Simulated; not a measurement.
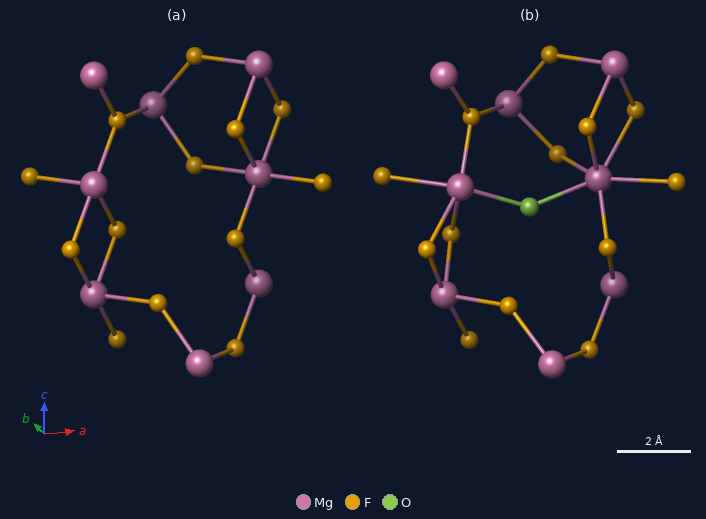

Left: perfect MgF2. Right: the same region with one point defect, after relaxing the atoms in a supercell of 48 sites. Style: ball-and-stick. Shown: the atoms within 4.6 Å of one point, in a slice 3.4 Å thick across the line of sight, slightly off an axis.

Level of theory: DFT PBE, scalar-relativistic, plane waves, PAW. Set-up: plane-wave cutoff 420 eV; k-point mesh 2 × 2 × 2; occupations gaussian; smearing width 0.01 eV; mesh shifted by (0.5, 0.5, 0.5); no spin polarisation. The cell is small and the k-mesh coarse, so the numbers are rough. A uniform background neutralises the charged cell. The axes drawn are those of the host's conventional cell.

What kind of defect was made?

Answer. An extra oxygen atom is put between the host's atoms (an interstitial).

The charge state of the cell is −2.

What does the relaxation do around it?

Answer. The O atom starts with 4 F at 1.87 Å around its place and ends with 4 Mg at 2.08 Å, 4 F at 2.48 Å. Of the host's atoms, a fluorine atom moves furthest from its site, by 0.62 Å.

Wall times, where recorded: PBE single point (48 atoms), 11 s on 4 threads of AMD EPYC 7R43 (Zen 3); PBE relaxation (49 atoms), 2.5 min on 4 threads (processor not recorded). The times give a sense of scale, and aren't a controlled comparison. Some machines were shared, so the times are rough. The program was a development build.
